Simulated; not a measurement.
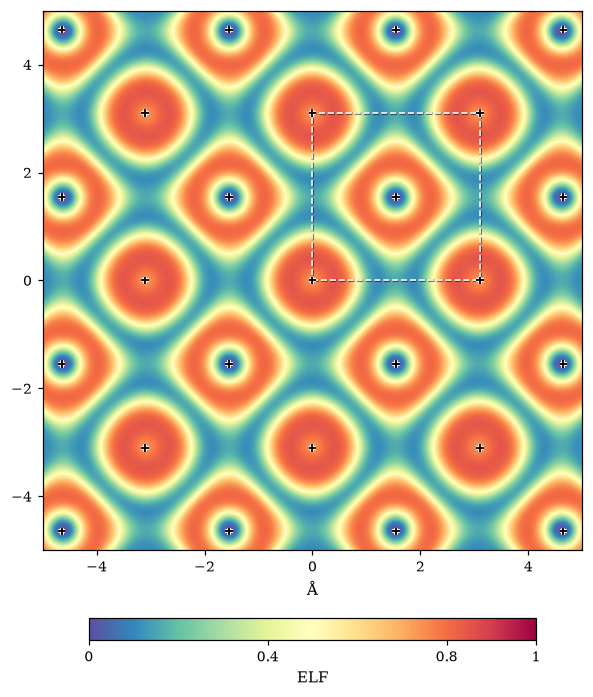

The ELF on a plane through atoms (crosses mark nuclei in the plane).

All numbers below come from DFT PBE, scalar-relativistic, plane waves, PAW.

Candidates:
A. SiC, a = 4.38 Å, b = 4.38 Å, c = 4.38 Å, α = 90.00°, β = 90.00°, γ = 90.00°. Space group F-43m.
B. GaN, a = 3.22 Å, b = 3.22 Å, c = 5.24 Å, α = 90.00°, β = 90.00°, γ = 120.00°. Space group P6₃mc; a cell that goes back to a database of computed crystals (as listed there, or changed since), not necessarily the ambient phase.
C. HfN, a = 3.10 Å, b = 3.10 Å, c = 4.45 Å, α = 90.00°, β = 90.00°, γ = 90.00°. Space group I4/mmm; changed on purpose from its base cell (strain -0.030 along x and y, -0.015 along z, atoms carried along); computed pressure about 31 GPa in this cell; computed without spin polarisation.

> Which candidate gave the map?

Candidate C: HfN on the (001) plane of the conventional cell, which holds Hf and N. Hf–N (2.19 Å): the ELF peaks at about 0.80 in the valence shell of N, 0.6 Å from its nucleus, and drops to about 0.15 between the two atoms: no localised pair shows between them. Hf–Hf (3.10 Å): the ELF is about 0.15 at the midpoint: no localised pair shows between them.

Wall times: PBE single point (2 atoms), 24 s on one thread of Arm Neoverse N1; PBE cell relaxation (2 runs, 2 to 4 atoms), 3.7 to 63 s each on 1 to 4 threads of Arm Neoverse V1. Each time covers all that its run computed. The hosts were shared, and the program was a development build.
